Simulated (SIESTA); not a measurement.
# TiB₂: 6 runs along one coordinate

System: TiB₂ (P6/mmm, 3 atoms in the cell).
Method: Kohn-Sham DFT of a periodic cell, PBE, SG15 1.2, converted to PSML, no spin polarisation (SIESTA 5.4.2).

The 6 runs differ only in the geometry, by an even scaling of the cell at fixed fractional positions. The structure derives from an entry of the Crystallography Open Database.

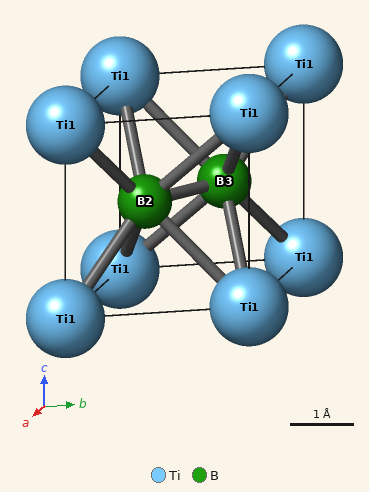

Figure 1. The structure of run 4 (ball-and-stick view of the cell of the calculation, seen slightly off an axis; atoms are numbered from 1 in the order of the input).

## Input of run 4
```
SystemName                      TiB2
SystemLabel                     TiB2
NumberOfSpecies                 2
NumberOfAtoms                   3
%block ChemicalSpeciesLabel
  1  22 Ti
  2   5 B
%endblock ChemicalSpeciesLabel

LatticeConstant                 1.0 Ang
%block LatticeVectors
     3.0292000000     0.0000000000     0.0000000000
    -1.5146000000     2.6233641531     0.0000000000
     0.0000000000     0.0000000000     3.2284000000
%endblock LatticeVectors
AtomicCoordinatesFormat         Fractional
%block AtomicCoordinatesAndAtomicSpecies
     0.0000000000     0.0000000000     0.0000000000  1  Ti
     0.6666666667     0.3333333333     0.5000000000  2  B
     0.3333333333     0.6666666667     0.5000000000  2  B
%endblock AtomicCoordinatesAndAtomicSpecies

%block kgrid.MonkhorstPack
   10   0   0  0.0
    0  10   0  0.0
    0   0   8  0.0
%endblock kgrid.MonkhorstPack
XC.Functional                   GGA
XC.Authors                      PBE
PAO.BasisSize                   DZP
PAO.EnergyShift                 0.002 Ry
Mesh.Cutoff                     800 Ry
OccupationFunction              FD
ElectronicTemperature           0.05 eV
MaxSCFIterations                120
SCF.MustConverge                false
SCF.Mixer.Method                Pulay
SCF.Mixer.Weight                0.25
SCF.Mixer.History               8
SCF.DM.Tolerance                5.0e-05
SCF.H.Tolerance                 1.0e-03 eV
WriteForces                     true
Charge.Mulliken                 end
```

Command:
```bash
siesta TiB2.fdf > TiB2.out 2>&1
```

Run 2 differs from it as follows:
```diff
-     3.0292000000     0.0000000000     0.0000000000
-    -1.5146000000     2.6233641531     0.0000000000
-     0.0000000000     0.0000000000     3.2284000000
+     2.9882598462     0.0000000000     0.0000000000
+    -1.4941299231     2.5879089399     0.0000000000
+     0.0000000000     0.0000000000     3.1847676243
```

## Results, with one run withheld

```tsv
run	volume per atom (Å³)	free energy per atom, from the lowest run given (meV)	pressure (GPa)
1	8.039	30.55	18.85
2	8.210	?	?
3	8.381	4.01	6.41
4	8.552	0.00	1.21
5	8.723	1.25	−3.50
6	8.894	7.40	−7.96
```

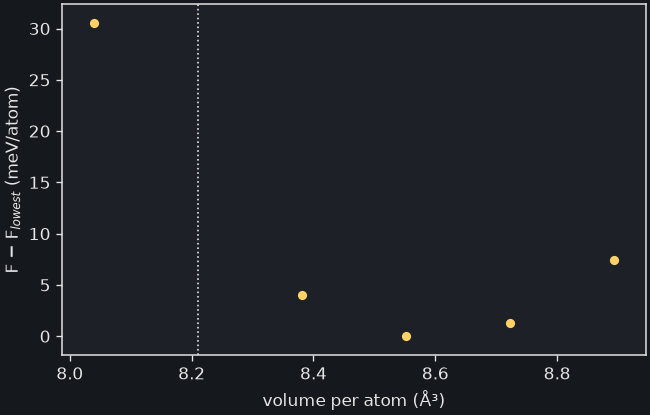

Figure 2. Free energy per atom of the runs given; the dotted line marks run 2.

What should run 2 give?

A cubic polynomial in V^(−2/3) (the Birch–Murnaghan form), fitted to the 5 runs given, misses them by at most 0.03 meV per atom. With x = V^(−2/3) − 0.23992 Å⁻², it reads F = 0.46013 + 818.68 x + 2.6097e+05 x² + 86418 x³ (meV per atom). At run 2 it gives 14.00 meV per atom, and the run itself gives 13.95. The slope of the fit gives a pressure −dF/dV of 12.32 GPa there, and the run prints 12.32 GPa. The fit has its minimum at 8.594 Å³ per atom, where V d²F/dV² gives 245 GPa. Cell shape and fractional positions are held, so this is the stiffness under even scaling; the relaxed bulk modulus wasn't computed.

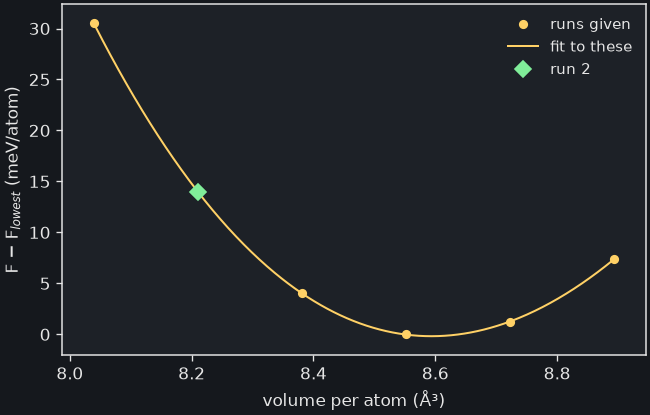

Figure 3. The fit and the withheld run.

## Some lines of the output (run 2)
```
[...]
outcell: Cell volume (Ang**3)        :     24.6289
stepf: Fermi-Dirac step function
siesta: Etot    =     -1718.729982
siesta: FreeEng =     -1718.735697
        iscf     Eharris(eV)        E_KS(eV)     FreeEng(eV)     dDmax    Ef(eV) dHmax(eV)
siesta: E_KS(eV) =            -1726.8598
siesta: E_KS - E_eggbox =     -1726.8598
siesta: Etot    =     -1726.859757
siesta: FreeEng =     -1726.865978
siesta:         Fermi =      -7.106913
siesta: Cell volume =         24.628905 Ang**3
    Orbital volume contribution        =           3.403821 eV
```

Notes: Points of doubt noted for this run: mulliken charges mean little with such far-reaching orbitals. With a small basis of atomic orbitals these values can differ much from converged plane-wave results.

Timing: 6 timed runs behind this (PBE single point; inputs of 3 atoms) took 3 to 3.3 min of wall time each (median 3.2 min), on one thread of Arm Neoverse V2. The hosts were shared with other jobs, which can slow a run.
